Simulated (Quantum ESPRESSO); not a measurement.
# Band-structure run of SnSb (part 1 of 3)

The run: band-structure run of SnSb (R-3m, 2 atoms in the cell). Method and program: Kohn-Sham DFT of a periodic cell, PBEsol, spin-orbit coupling, PseudoDojo 0.4 FR PBEsol standard, no spin polarisation (Quantum ESPRESSO 7.5).

The structure derives from an entry of the Crystallography Open Database.

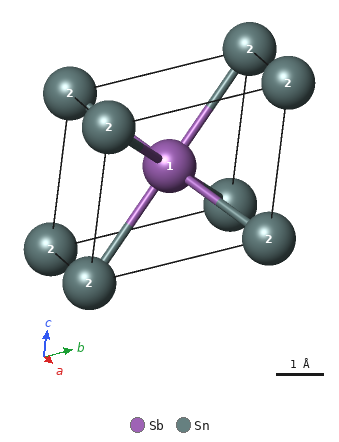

**Figure 1.** The structure (ball-and-stick view of the reduced cell, seen slightly off an axis; atoms are numbered from 1 in the order of the input). Near neighbours in the crystal (not all of them lie inside the picture): Sb has 6 Sn at 3.06 Å; Sn has 6 Sb at 3.06 Å.

### The input
```
&CONTROL
  calculation = 'scf'
  prefix = 'pwscf'
  outdir = './tmp'
  pseudo_dir = './pseudo'
  tprnfor = .true.
  tstress = .true.
  disk_io = 'low'
/
&SYSTEM
  ibrav = 0
  nat = 2
  ntyp = 2
  ecutwfc = 80
  nbnd = 44
  occupations = 'smearing'
  smearing = 'fd'
  degauss = 0.00367493
  noncolin = .true.
  lspinorb = .true.
/
&ELECTRONS
  conv_thr = 4d-10
  electron_maxstep = 120
  mixing_beta = 0.5
/
ATOMIC_SPECIES
Sb   121.7600 Sb.upf
Sn   118.7100 Sn.upf
CELL_PARAMETERS angstrom
   2.1534146819    1.2432745463    3.5737473948
  -2.1534146819    1.2432745463    3.5737473948
   0.0000000000   -2.4865490925    3.5737473948
ATOMIC_POSITIONS angstrom
Sb     0.0000000000    0.0000000001    5.3606210922
Sn     0.0000000000    0.0000000000    0.0000000000
K_POINTS automatic
8 8 8 0 0 0
```

### File bands.in
```
&CONTROL
  calculation = 'bands'
  prefix = 'pwscf'
  outdir = './tmp'
  pseudo_dir = './pseudo'
  disk_io = 'low'
  verbosity = 'high'
/
&SYSTEM
  ibrav = 0
  nat = 2
  ntyp = 2
  ecutwfc = 80
  nbnd = 44
  occupations = 'smearing'
  smearing = 'fd'
  degauss = 0.00367493
  noncolin = .true.
  lspinorb = .true.
/
&ELECTRONS
  conv_thr = 1d-08
  electron_maxstep = 120
  mixing_beta = 0.5
  diago_full_acc = .true.
/
ATOMIC_SPECIES
Sb   121.7600 Sb.upf
Sn   118.7100 Sn.upf
CELL_PARAMETERS angstrom
   2.1534146819    1.2432745463    3.5737473948
  -2.1534146819    1.2432745463    3.5737473948
   0.0000000000   -2.4865490925    3.5737473948
ATOMIC_POSITIONS angstrom
Sb     0.0000000000    0.0000000001    5.3606210922
Sn     0.0000000000    0.0000000000    0.0000000000
K_POINTS crystal
60
 0.0000000000  0.0000000000  0.0000000000 1
 0.0714285714  0.0000000000  0.0000000000 1
 0.1428571429  0.0000000000  0.0000000000 1
 0.2142857143  0.0000000000  0.0000000000 1
 0.2857142857  0.0000000000  0.0000000000 1
 0.3571428571  0.0000000000  0.0000000000 1
 0.4285714286  0.0000000000  0.0000000000 1
 0.5000000000  0.0000000000  0.0000000000 1
 0.5000000000  0.0412253496 -0.0412253496 1
 0.5000000000  0.0824506992 -0.0824506992 1
 0.5000000000  0.1236760487 -0.1236760487 1
 0.5000000000  0.1649013983 -0.1649013983 1
 0.5000000000  0.2061267479 -0.2061267479 1
 0.5000000000  0.2473520975 -0.2473520975 1
 0.7526479025  0.5000000000  0.2473520975 1
 0.7105399188  0.5000000000  0.2894600812 1
 0.6684319350  0.5000000000  0.3315680650 1
 0.6263239513  0.5000000000  0.3736760487 1
 0.5842159675  0.5000000000  0.4157840325 1
 0.5421079838  0.5000000000  0.4578920162 1
 0.5000000000  0.5000000000  0.5000000000 1
 0.4375000000  0.4375000000  0.4375000000 1
 0.3750000000  0.3750000000  0.3750000000 1
 0.3125000000  0.3125000000  0.3125000000 1
 0.2500000000  0.2500000000  0.2500000000 1
 0.1875000000  0.1875000000  0.1875000000 1
 0.1250000000  0.1250000000  0.1250000000 1
 0.0625000000  0.0625000000  0.0625000000 1
 0.0000000000  0.0000000000  0.0000000000 1
 0.0373676049  0.0000000000 -0.0373676049 1
 0.0747352097  0.0000000000 -0.0747352097 1
 0.1121028146  0.0000000000 -0.1121028146 1
 0.1494704195  0.0000000000 -0.1494704195 1
 0.1868380244  0.0000000000 -0.1868380244 1
 0.2242056292  0.0000000000 -0.2242056292 1
 0.2615732341  0.0000000000 -0.2615732341 1
 0.2989408390  0.0000000000 -0.2989408390 1
 0.3363084439  0.0000000000 -0.3363084439 1
 0.3736760487  0.0000000000 -0.3736760487 1
 0.6263239513  0.3736760487  0.0000000000 1
 0.5842159675  0.4157840325  0.0000000000 1
 0.5421079838  0.4578920162  0.0000000000 1
 0.5000000000  0.5000000000  0.0000000000 1
 0.5421079838  0.5421079838  0.0824506992 1
 0.5842159675  0.5842159675  0.1649013983 1
 0.6263239513  0.6263239513  0.2473520975 1
 0.6082776725  0.6082776725  0.2834446550 1
 0.5902313938  0.5902313938  0.3195372125 1
 0.5721851150  0.5721851150  0.3556297700 1
 0.5541388363  0.5541388363  0.3917223275 1
 0.5360925575  0.5360925575  0.4278148850 1
 0.5180462788  0.5180462788  0.4639074425 1
 0.5000000000  0.5000000000  0.5000000000 1
 0.5000000000  0.0000000000  0.0000000000 1
 0.5421079838  0.0622793415  0.0622793415 1
 0.5842159675  0.1245586829  0.1245586829 1
 0.6263239513  0.1868380244  0.1868380244 1
 0.6684319350  0.2491173658  0.2491173658 1
 0.7105399188  0.3113967073  0.3113967073 1
 0.7526479025  0.3736760487  0.3736760487 1
```

Hardware: 1 thread of Intel Xeon (Sapphire Rapids), 16 GiB of memory available, shared host.

Run as:
```bash
OMP_NUM_THREADS=1 pw.x -in pw.in > pw.out
OMP_NUM_THREADS=1 pw.x -in bands.in > bands.out
```

### Output
```
This program is part of the open-source Quantum ESPRESSO suite
     for quantum simulation of materials; please cite
         "P. Giannozzi et al., J. Phys.:Condens. Matter 21 395502 (2009);
         "P. Giannozzi et al., J. Phys.:Condens. Matter 29 465901 (2017);
         "P. Giannozzi et al., J. Chem. Phys. 152 154105 (2020);
          URL
     in publications or presentations arising from this work. More details at

     Message from routine setup:
     using ibrav=0 with symmetry is DISCOURAGED, use correct ibrav instead

     G-vector sticks info
     --------------------
     sticks:   dense  smooth     PW     G-vecs:    dense   smooth      PW
     Sum        1491    1491    435                37395    37395    6021

     Using Slab Decomposition

     bravais-lattice index     =            0
     lattice parameter (alat)  =       8.2273  a.u.
     unit-cell volume          =     387.4061 (a.u.)^3
     number of atoms/cell      =            2
     number of atomic types    =            2
     number of electrons       =        29.00
     number of Kohn-Sham states=           44
     kinetic-energy cutoff     =      80.0000  Ry
     charge density cutoff     =     320.0000  Ry
     scf convergence threshold =      4.0E-10
     mixing beta               =       0.5000
     number of iterations used =            8  plain     mixing
     Exchange-correlation= PBESOL
                           (   1   4  10   8   0   0   0)
     Non magnetic calculation with spin-orbit

     celldm(1)=   8.227277  celldm(2)=   0.000000  celldm(3)=   0.000000
     celldm(4)=   0.000000  celldm(5)=   0.000000  celldm(6)=   0.000000

     crystal axes: (cart. coord. in units of alat)
               a(1) = (   0.494619   0.285568   0.820855 )
               a(2) = (  -0.494619   0.285568   0.820855 )
               a(3) = (   0.000000  -0.571136   0.820855 )

     reciprocal axes: (cart. coord. in units 2 pi/alat)
               b(1) = (  1.010880  0.583632  0.406081 )
               b(2) = ( -1.010880  0.583632  0.406081 )
               b(3) = ( -0.000000 -1.167264  0.406081 )

     PseudoPot. # 1 for Sb read from file:
     Sb.upf
     Pseudo is Norm-conserving + core correction, Zval = 15.0
     Generated using ONCVPSP code by D. R. Hamann
     Using radial grid of 1452 points, 10 beta functions with:
                l(1) =   0
                l(2) =   0
                l(3) =   1
                l(4) =   1
                l(5) =   1
                l(6) =   1
                l(7) =   2
                l(8) =   2
                l(9) =   2
               l(10) =   2

     PseudoPot. # 2 for Sn read from file:
     Sn.upf
     Pseudo is Norm-conserving + core correction, Zval = 14.0
     Generated using ONCVPSP code by D. R. Hamann
     Using radial grid of 1648 points, 10 beta functions with:
                l(1) =   0
                l(2) =   0
                l(3) =   1
                l(4) =   1
                l(5) =   1
                l(6) =   1
                l(7) =   2
                l(8) =   2
                l(9) =   2
               l(10) =   2

     atomic species   valence    mass     pseudopotential
     Sb               15.00   121.76000     Sb( 1.00)
     Sn               14.00   118.71000     Sn( 1.00)

     12 Sym. Ops., with inversion, found

   Cartesian axes

     site n.     atom                  positions (alat units)
         1        Sb     tau(   1) = (   0.0000000   0.0000000   1.2312829  )
         2        Sn     tau(   2) = (   0.0000000   0.0000000   0.0000000  )

     number of k points=    65  Fermi-Dirac smearing, width (Ry)=  0.0037
                       cart. coord. in units 2pi/alat
        k(    1) = (   0.0000000   0.0000000   0.0000000), wk =   0.0019531
        k(    2) = (  -0.0000000  -0.1459080   0.0507601), wk =   0.0117188
        k(    3) = (  -0.0000000  -0.2918159   0.1015201), wk =   0.0117188
        k(    4) = (  -0.0000000  -0.4377239   0.1522802), wk =   0.0117188
        k(    5) = (   0.0000000   0.5836318  -0.2030403), wk =   0.0058594
        k(    6) = (  -0.1263600  -0.0729540   0.1015201), wk =   0.0117188
        k(    7) = (  -0.1263600  -0.2188619   0.1522802), wk =   0.0234375
        k(    8) = (  -0.1263600  -0.3647699   0.2030403), wk =   0.0234375
        k(    9) = (  -0.1263600   0.6565858  -0.1522802), wk =   0.0234375
        k(   10) = (  -0.1263600   0.5106779  -0.1015201), wk =   0.0234375
        k(   11) = (  -0.1263600   0.3647699  -0.0507601), wk =   0.0234375
        k(   12) = (  -0.1263600   0.2188619  -0.0000000), wk =   0.0117188
        k(   13) = (  -0.2527200  -0.1459080   0.2030403), wk =   0.0117188
        k(   14) = (  -0.2527200  -0.2918159   0.2538003), wk =   0.0234375
        k(   15) = (  -0.2527200   0.7295398  -0.1015201), wk =   0.0234375
        k(   16) = (  -0.2527200   0.5836318  -0.0507601), wk =   0.0234375
        k(   17) = (  -0.2527200   0.4377239  -0.0000000), wk =   0.0117188
        k(   18) = (  -0.3790800  -0.2188619   0.3045604), wk =   0.0117188
        k(   19) = (  -0.3790800   0.8024938  -0.0507601), wk =   0.0234375
        k(   20) = (  -0.3790800   0.6565858  -0.0000000), wk =   0.0117188
        k(   21) = (   0.5054400   0.2918159  -0.4060805), wk =   0.0058594
        k(   22) = (  -0.0000000   0.0000000   0.1522802), wk =   0.0039062
        k(   23) = (  -0.0000000  -0.1459080   0.2030403), wk =   0.0117188
        k(   24) = (  -0.0000000  -0.2918159   0.2538003), wk =   0.0117188
        k(   25) = (   0.0000000   0.7295398  -0.1015201), wk =   0.0117188
        k(   26) = (   0.0000000   0.5836318  -0.0507601), wk =   0.0117188
        k(   27) = (   0.0000000   0.4377239  -0.0000000), wk =   0.0117188
        k(   28) = (   0.0000000   0.2918159   0.0507601), wk =   0.0117188
        k(   29) = (  -0.1263600  -0.0729540   0.2538003), wk =   0.0117188
        k(   30) = (  -0.1263600  -0.2188619   0.3045604), wk =   0.0234375
        k(   31) = (  -0.1263600   0.8024938  -0.0507601), wk =   0.0234375
        k(   32) = (  -0.1263600   0.6565858  -0.0000000), wk =   0.0234375
        k(   33) = (  -0.1263600   0.5106779   0.0507601), wk =   0.0234375
        k(   34) = (  -0.1263600   0.3647699   0.1015201), wk =   0.0234375
        k(   35) = (  -0.2527200  -0.1459080   0.3553205), wk =   0.0117188
        k(   36) = (  -0.2527200   0.8754478  -0.0000000), wk =   0.0234375
        k(   37) = (  -0.2527200   0.7295398   0.0507601), wk =   0.0234375
        k(   38) = (  -0.2527200   0.5836318   0.1015201), wk =   0.0234375
        k(   39) = (  -0.2527200   0.4377239   0.1522802), wk =   0.0234375
        k(   40) = (   0.6318000   0.3647699  -0.3553205), wk =   0.0117188
        k(   41) = (   0.6318000   0.2188619  -0.3045604), wk =   0.0234375
        k(   42) = (   0.6318000   0.0729540  -0.2538003), wk =   0.0234375
        k(   43) = (   0.6318000  -0.0729540  -0.2030403), wk =   0.0117188
        k(   44) = (   0.5054400   0.2918159  -0.2538003), wk =   0.0117188
        k(   45) = (   0.5054400   0.1459080  -0.2030403), wk =   0.0234375
        k(   46) = (   0.3790800   0.2188619  -0.1522802), wk =   0.0117188
        k(   47) = (  -0.0000000   0.0000000   0.3045604), wk =   0.0039062
        k(   48) = (  -0.0000000  -0.1459080   0.3553205), wk =   0.0117188
        k(   49) = (   0.0000000   0.8754478  -0.0000000), wk =   0.0117188
        k(   50) = (   0.0000000   0.7295398   0.0507601), wk =   0.0117188
        k(   51) = (   0.0000000   0.5836318   0.1015201), wk =   0.0117188
        k(   52) = (  -0.1263600  -0.0729540   0.4060805), wk =   0.0117188
        k(   53) = (  -0.1263600   0.9484018   0.0507601), wk =   0.0234375
        k(   54) = (  -0.1263600   0.8024938   0.1015201), wk =   0.0234375
        k(   55) = (  -0.1263600   0.6565858   0.1522802), wk =   0.0234375
        k(   56) = (   0.7581600   0.4377239  -0.3045604), wk =   0.0117188
        k(   57) = (   0.7581600   0.2918159  -0.2538003), wk =   0.0234375
        k(   58) = (   0.7581600   0.1459080  -0.2030403), wk =   0.0117188
        k(   59) = (   0.6318000   0.3647699  -0.2030403), wk =   0.0117188
        k(   60) = (  -0.0000000   0.0000000   0.4568406), wk =   0.0039062
        k(   61) = (  -0.0000000   1.0213557   0.1015201), wk =   0.0117188
        k(   62) = (  -0.0000000   0.8754478   0.1522802), wk =   0.0117188
        k(   63) = (   0.8845200   0.5106779  -0.2538003), wk =   0.0117188
        k(   64) = (   0.8845200   0.3647699  -0.2030403), wk =   0.0117188
        k(   65) = (   0.0000000   0.0000000  -0.6091208), wk =   0.0019531

     Dense  grid:    37395 G-vectors     FFT dimensions: (  48,  48,  48)

     Initial potential from superposition of free atoms

     starting charge      28.9980, renormalised to      29.0000
     Starting wfcs are   36 randomized atomic wfcs +    8 random wfcs

     Self-consistent Calculation

     iteration #  1     ecut=    80.00 Ry     beta= 0.50
     Davidson diagonalization with overlap
     ethr =  1.00E-02,  avg # of iterations =  4.7

     Threshold (ethr) on eigenvalues was too large:
     Diagonalizing with lowered threshold

     Davidson diagonalization with overlap
     c_bands:  1 eigenvalues not converged
     ethr =  2.71E-05,  avg # of iterations =  8.0

     total energy              =    -338.66865783 Ry
     estimated scf accuracy    <       0.00802550 Ry

     iteration #  2     ecut=    80.00 Ry     beta= 0.50
     Davidson diagonalization with overlap
     ethr =  2.77E-05,  avg # of iterations =  1.6

     total energy              =    -338.66950340 Ry
     estimated scf accuracy    <       0.00113239 Ry

     iteration #  3     ecut=    80.00 Ry     beta= 0.50
     Davidson diagonalization with overlap
     ethr =  3.90E-06,  avg # of iterations =  2.5

     total energy              =    -338.66956650 Ry
     estimated scf accuracy    <       0.00018683 Ry

     iteration #  4     ecut=    80.00 Ry     beta= 0.50
     Davidson diagonalization with overlap
     ethr =  6.44E-07,  avg # of iterations =  1.5

     total energy              =    -338.66957126 Ry
     estimated scf accuracy    <       0.00000606 Ry

     iteration #  5     ecut=    80.00 Ry     beta= 0.50
     Davidson diagonalization with overlap
     ethr =  2.09E-08,  avg # of iterations =  2.3

     total energy              =    -338.66957203 Ry
     estimated scf accuracy    <       0.00000004 Ry

     iteration #  6     ecut=    80.00 Ry     beta= 0.50
     Davidson diagonalization with overlap
     ethr =  1.54E-10,  avg # of iterations =  4.1

     total energy              =    -338.66957207 Ry
     estimated scf accuracy    <          3.5E-09 Ry

     iteration #  7     ecut=    80.00 Ry     beta= 0.50
     Davidson diagonalization with overlap
     ethr =  1.21E-11,  avg # of iterations =  2.2

     total energy              =    -338.66957207 Ry
     estimated scf accuracy    <          4.3E-10 Ry

     iteration #  8     ecut=    80.00 Ry     beta= 0.50
     Davidson diagonalization with overlap
     ethr =  1.48E-12,  avg # of iterations =  2.0

     End of self-consistent calculation

          k = 0.0000 0.0000 0.0000 (  4681 PWs)   bands (ev):

   -19.1293 -19.1293 -19.1288 -19.1288 -17.8893 -17.8893 -17.8893 -17.8893
   -17.8817 -17.8817 -11.5845 -11.5845 -11.5843 -11.5843 -10.5482 -10.5482
   -10.5476 -10.5476 -10.5409 -10.5409  -1.4088  -1.4088   7.9304   7.9304
     9.0374   9.0374   9.7637   9.7637   9.8852   9.8852  14.3714  14.3714
    15.1922  15.1922  15.2337  15.2337  15.6272  15.6272  15.8247  15.8247
    15.8751  15.8751  17.4297  17.4297

          k =-0.0000-0.1459 0.0508 (  4687 PWs)   bands (ev):

   -19.1291 -19.1291 -19.1284 -19.1284 -17.8891 -17.8891 -17.8886 -17.8886
   -17.8813 -17.8813 -11.5851 -11.5851 -11.5844 -11.5844 -10.5494 -10.5494
   -10.5478 -10.5478 -10.5401 -10.5401  -1.2314  -1.2314   6.7478   6.7478
     9.2290   9.2290   9.8212   9.8212  10.4571  10.4571  13.6995  13.6995
    14.3448  14.3448  14.4644  14.4644  15.6344  15.6344  16.0138  16.0138
    16.2176  16.2176  18.8057  18.8058

          k =-0.0000-0.2918 0.1015 (  4708 PWs)   bands (ev):

   -19.1285 -19.1285 -19.1273 -19.1273 -17.8887 -17.8887 -17.8868 -17.8868
   -17.8802 -17.8802 -11.5869 -11.5869 -11.5842 -11.5842 -10.5534 -10.5534
   -10.5475 -10.5475 -10.5381 -10.5381  -0.7074  -0.7074   4.9574   4.9574
     9.3835   9.3835   9.9114   9.9114  11.0601  11.0601  12.5214  12.5214
    13.0193  13.0193  13.3350  13.3350  16.2419  16.2419  17.0294  17.0294
    17.2438  17.2438  21.5031  21.5043

          k =-0.0000-0.4377 0.1523 (  4685 PWs)   bands (ev):
```

Cost: the PBEsol band structure with spin-orbit coupling behind this (2 atoms in its input) took 8.4 min of wall time on one thread of Intel Xeon Platinum 8488C (Sapphire Rapids). The machine was shared, so the time is rough.
